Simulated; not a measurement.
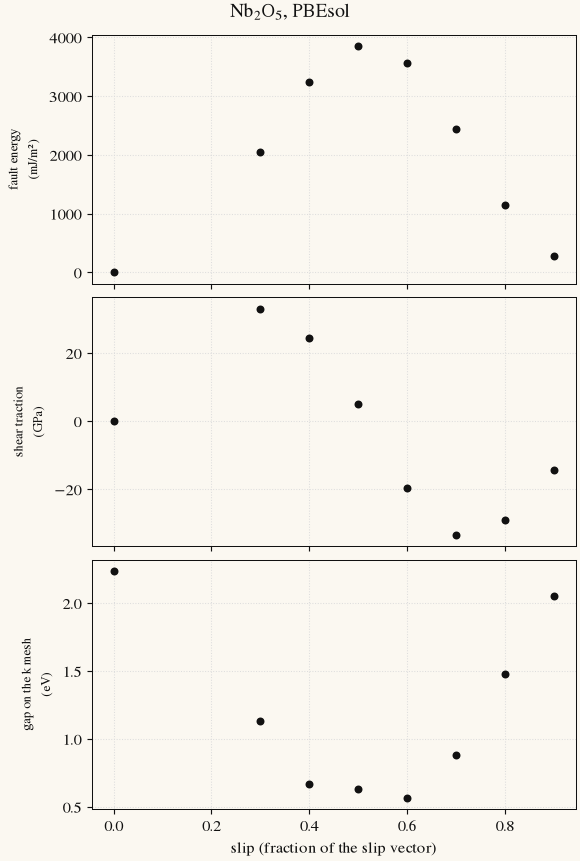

The plot gives the computed fault energy, shear traction and gap on the k mesh against slip for Nb₂O₅, space group C2/m (No. 12).

The given structure:
```xyz
14
Lattice="0.0519 0.0000 -3.9580 0.0000 3.8204 0.0000 12.8682 0.0000 0.0204" Properties=species:S:1:pos:R:3 pbc="T T T"
Nb   10.0414    0.0000   -0.2310
Nb    3.6073    1.9102   -0.2412
Nb    0.9922    0.0000   -3.7096
Nb    7.4263    1.9102   -3.6994
O    10.0361    0.0000   -2.0156
O     3.6020    1.9102   -2.0258
O     0.9976    0.0000   -1.9250
O     7.4316    1.9102   -1.9148
O    11.9768    3.8204   -3.9391
O     5.5428    1.9102   -3.9493
O     7.9212    0.0000   -3.9307
O     1.4871    1.9102   -3.9408
O     3.1124    0.0000   -0.0099
O     9.5465    1.9102    0.0002
```

Computed with an electronic-structure code: rigid slide of a crystal across a plane by tilting cell vector c, one fault a cell, unrelaxed, by plane-wave density functional theory with PAW datasets, free energies less that of the undisturbed cell; scalar-relativistic. Level: PBEsol, no spin polarisation.

```json
{"setting": "wave cutoff", "value": "420 eV"}
{"setting": "k mesh", "value": "7×7×2"}
{"setting": "occupations", "value": "Gaussian"}
{"setting": "smearing width", "value": "0.05 eV"}
{"setting": "k shift", "value": "(0, 0, 0) (mesh steps)"}
{"setting": "start", "value": "relaxed"}
{"setting": "height of the cut", "value": "0 (fraction of cell vector c)"}
{"setting": "slip vector", "value": "(1, 0) (multiples of cell vectors a and b)"}
```

The points at slip 0.1 and 0.2 are left out of the plot. What values does the calculation give there?

```json
{"slip (fraction of the slip vector)": "0.1", "fault energy (mJ/m²)": "217.4", "shear traction (GPa)": "10.84", "gap on the k mesh (eV)": "2.196"}
{"slip (fraction of the slip vector)": "0.2", "fault energy (mJ/m²)": "891.3", "shear traction (GPa)": "23.71", "gap on the k mesh (eV)": "1.828"}
```

Keep in mind: odd k mesh can miss points on the zone edge.

Time and hardware: 10 of the runs behind this (PBEsol single point; inputs of 14 atoms) took 16 to 31 s of wall time each (median 25 s), on 2 threads of Arm Neoverse V2. Launch command: `dft run input.yaml --threads 2 --pin off --max-ram 5120MiB --backend cpu --events-out ev --progress --plain --runs-dir out`. The hosts were shared with other jobs. The program was a development build.
